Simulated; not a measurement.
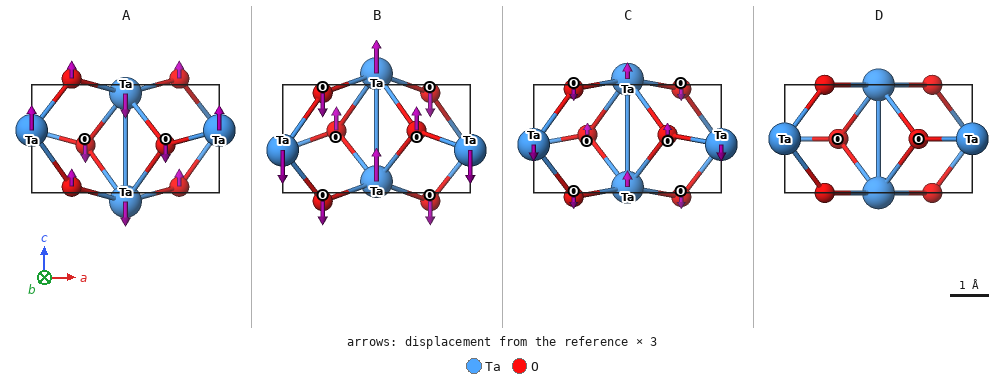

Energy scan for solid TaO₂ (P4_2/mnm), in which a normal mode at the zone centre is frozen in with the cell fixed, the amplitude being the largest displacement of an atom. A ball-and-stick model of the cell of the calculation, seen along the b axis. Purple arrows: displacements from the reference.

Computed with DFT PBEsol, scalar-relativistic, plane waves, PAW. Set-up: plane-wave cutoff 420 eV; k-point mesh 10 × 10 × 16; occupations gaussian; smearing width 0.15 eV; no spin polarisation. Energies (free energies at the smearing named) are counted from the relaxed crystal.

> Order these geometries by energy, lowest first.

Lowest first: D (the amplitude 0.00 Å, 0 meV/cell), C (the amplitude −0.15 Å, 151 meV/cell), A (the amplitude 0.225 Å, 359 meV/cell), B (the amplitude −0.30 Å, 681 meV/cell). Over the whole scan: the harmonic wavenumber of the mode is 94 cm⁻¹, a stable vibration. Of the computed points the lowest is at the amplitude 0.00 Å, 0 meV/cell. At the ends of the scan the energy is 681 meV/cell (−0.30 Å) and 681 meV/cell (0.30 Å). The well is symmetric. The distortion takes the space group from P4_2/mnm to P-42_1m.

Wall-clock times, where recorded: PBEsol single point (9 runs, 6 atoms), 2.8 to 6.5 s each; PBEsol phonon run, 63 s. They ran on 2 threads of AMD EPYC 9R45 (Zen 5). Each time covers all that its run computed. The hosts were shared with other jobs. The program was a development build.
